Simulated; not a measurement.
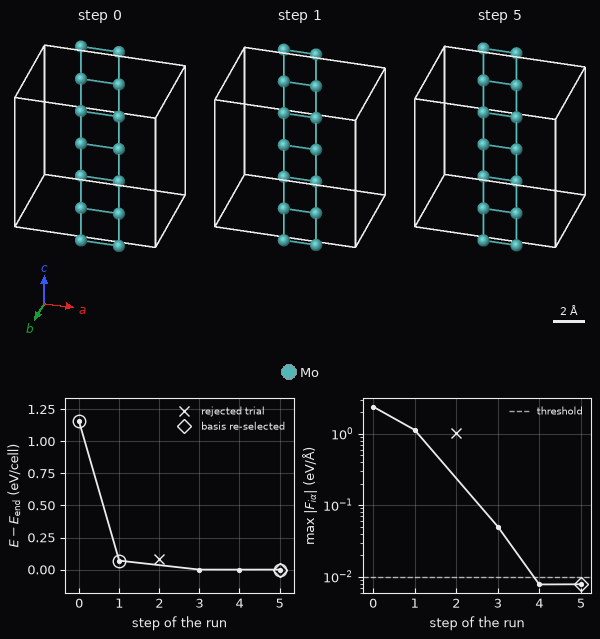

Frames of a relaxation of a wire of composition Mo, marked on the history of the run. Style: ball-and-stick. Shown: the 2 repeat of the cell, with the vacuum cut short, from a free direction.

Case: ladder chain of atoms.

Theory: DFT PBE, scalar-relativistic, plane waves, PAW.

The input:
```yaml
crystal:
  lattice:
    - [11.6, 0.0, 0.0]
    - [0.0, 9.3, 0.0]
    - [0.0, 0.0, 4.9266405123]
  atoms:
    - { symbol: Mo, position: [0.3885135229, 0.5, 0.0], spin: 1.5 }
    - { symbol: Mo, position: [0.3885135229, 0.5, 0.5], spin: 1.5 }
    - { symbol: Mo, position: [0.6114864771, 0.5, 0.0], spin: 1.5 }
    - { symbol: Mo, position: [0.6114864771, 0.5, 0.5], spin: 1.5 }
basis:
  ecutwfc: 420
kpoints:
  mp_grid: { grid: [1, 1, 13] }
hamiltonian:
  xc: pbe
scf:
  occupations: { method: gaussian, width: 0.05 }
output:
  forces: true
  stress: true
  eigenvalues: true
  populations: true
  write_density: true
  write_potential: true
  elf: true
  volumetric_format: npy
magnetization:
  spin_polarized: true
relax:
  adjacent_minimum: "off"
  f_tol: 0.01
  max_steps: 45
  cell: { fix: [a, b, alpha, beta, gamma], stress_tol: 0.03 }
```

Run as
```bash
dft run input.yaml --threads 2 --pin off --max-ram 5120MiB --backend cpu --events-out ev --progress --plain --runs-dir out
```

### What happens along the run?

After 3 accepted moves (5 points after the start) the energy has fallen by 1.155 eV per cell of the calculation. Largest force component: 2.4 eV/Å at the start, 0.0078 eV/Å at the end. The line search rejected the trial step at point 2 of the run, counted from 0. The SCF was repeated once at an unchanged geometry on a basis and grid sized afresh for the cell, which shifted the energy by 0.2 meV per cell of the calculation at most. The largest moves relative to the structure's centre, 0.17 Å, are those of Mo1, Mo2, Mo3 and Mo4. Along the periodic axis the drawn cell goes c 9.853 → 9.758 Å (−1.0 %). Among the contacts that change: Mo1–Mo3 2.586 → 2.252 Å, Mo1–Mo2 2.463 → 2.440 Å. The program noted that the starting moments weren't kept. The run took 3.5 min on 2 threads of Arm Neoverse V2, on a shared host, peak memory 1.1 GiB. Energy changes below include the shifts from bases selected anew. From step 0 to 1: Mo atoms move most (0.20 Å), energy −1.085 eV per cell of the calculation. From step 1 to 5: Mo atoms move most (0.03 Å), energy −69.8 meV per cell of the calculation.

```csv
step,"E − E(0), meV/atom","largest force component, eV/Å",note
0,0.00,2.3884,
1,-271.19,1.1300,
2,-268.27,1.0287,rejected
3,-288.65,0.0503,
4,-288.69,0.0078,
5,-288.65,0.0078,"same geometry, new basis"
```

Limits of the set-up: the k-point mesh may be coarse for a cell with partly filled bands.
